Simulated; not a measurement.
System: Mg₃As₂, space group P-3m1 (No. 164).

The given structure:
```
CELL_PARAMETERS angstrom
4.26400 0.00000 0.00000
-2.13200 3.69273 0.00000
0.00000 0.00000 6.73800
ATOMIC_POSITIONS crystal
Mg 0.00000 0.00000 0.00000
Mg 0.33333 0.66667 0.63500
Mg 0.66667 0.33333 0.36500
As 0.33333 0.66667 0.23500
As 0.66667 0.33333 0.76500
```

Calculation: volume and cell lengths of one structure relaxed by several density functionals; plane waves with PAW datasets, Γ-centred k mesh. All runs: no spin polarisation.

```json
{"setting": "occupations", "value": "Gaussian"}
{"setting": "smearing width", "value": "0.02 eV"}
```

The space group named is that of the starting cell.

Predict the volume by functional. The cases: PBE; LDA; PBE+D3(BJ).

LDA gives 20.32 Å³/atom, PBE+D3(BJ) 20.56 Å³/atom and PBE 21.62 Å³/atom. The gap on the k mesh, in eV, is 0.860 for PBE, 0.879 for LDA and 0.935 for PBE+D3(BJ).

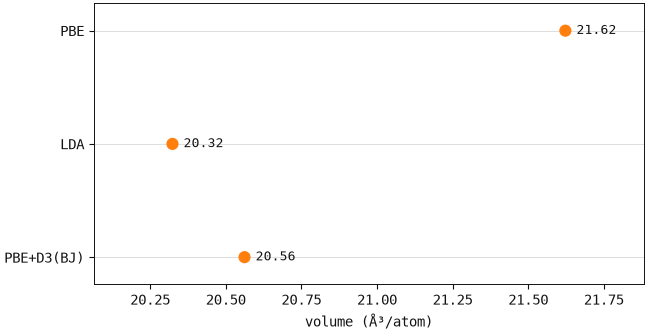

Limits of the calculation: odd k mesh can miss points on the zone edge.

Wall times with 5 atoms in the input, where recorded: LDA cell relaxation, 41 s; PBE cell relaxation, 48 s; PBE+D3(BJ) cell relaxation, 50 s. They ran on one thread of Arm Neoverse V1. Each time covers all that its run computed. The hosts were shared with other jobs. The program was a development build.
